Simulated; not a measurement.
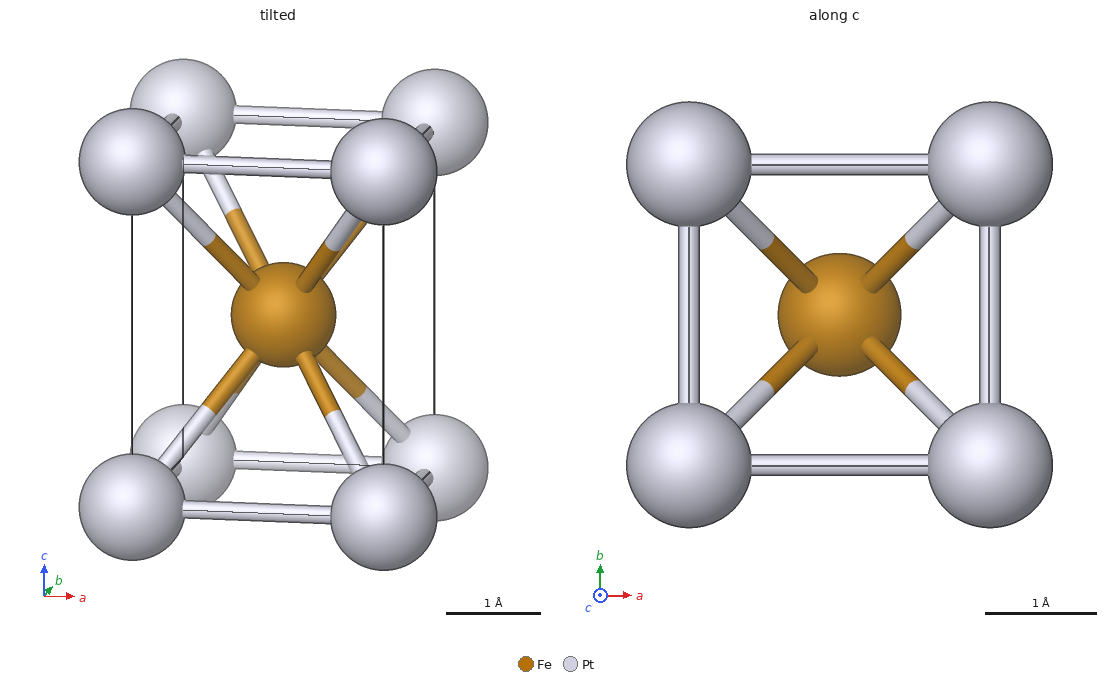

Shown here is a ball-and-stick view of the crystal, taken slightly off an axis and along the c axis. One conventional unit cell is framed, with atoms on its boundary repeated.

FePt, CuAu (L1₀) type, space group P4/mmm (No. 123), a = 2.734 Å, b = 2.734 Å, c = 3.753 Å, α = 90.00°, β = 90.00°, γ = 90.00°. The structure was taken from a structure as deposited in the Crystallography Open Database. Earlier steps of the study, as a rule a relaxation of our own, may have changed the cell and positions, so they can lie some per cent off the listed ones. It went into a calculation with the program.

This one geometry was computed with an electronic-structure code (DFT, plane waves, PAW) at four levels of theory: PBE with spin-orbit coupling, LDA, PBEsol and r2SCAN.

Q: Which level gives the highest pressure at this volume, and what does that say about its equilibrium volume?

A: Highest: PBE with spin-orbit coupling (-0.7 GPa), which points to the largest equilibrium volume. Lowest, with the smallest volume: LDA (-15.7 GPa). Levels within 0.5 GPa of each other can't be told apart.

Q: How does the band gap change with the level of theory?

A: All levels give a metal.

Q: Collect the results in a table.

A:
| level | cutoff (eV) | k-mesh of the run's cell | gap (eV) | pressure (GPa) | absolute moment (μB/atom) |
| --- | --- | --- | --- | --- | --- |
| PBE with spin-orbit coupling | 420 | 12×12×10 | metal | -0.7 | 1.73 |
| LDA | 420 | 12×12×10 | metal | -15.7 | 1.67 |
| PBEsol | 420 | 12×12×10 | metal | -9.2 | 1.73 |
| r2SCAN | 500 | 12×12×10 | metal | -1.8 | 1.94 |

Gaps are taken on the k-mesh, the band path or extra points of each run.

Wall times with 2 atoms in the input: PBEsol single point, 5.4 s; LDA single point, 5.5 s; r2SCAN single point, 16 s; PBE single point with spin-orbit coupling, 46 s. They ran on 4 threads of Arm Neoverse V1. Launch command: `dft run input.yaml --threads 4 --pin off --max-ram 7168MiB --backend cpu --events-out ev --progress --plain --runs-dir out`. Each time covers all that its run computed. The hosts were shared with other jobs. The program was a development build.
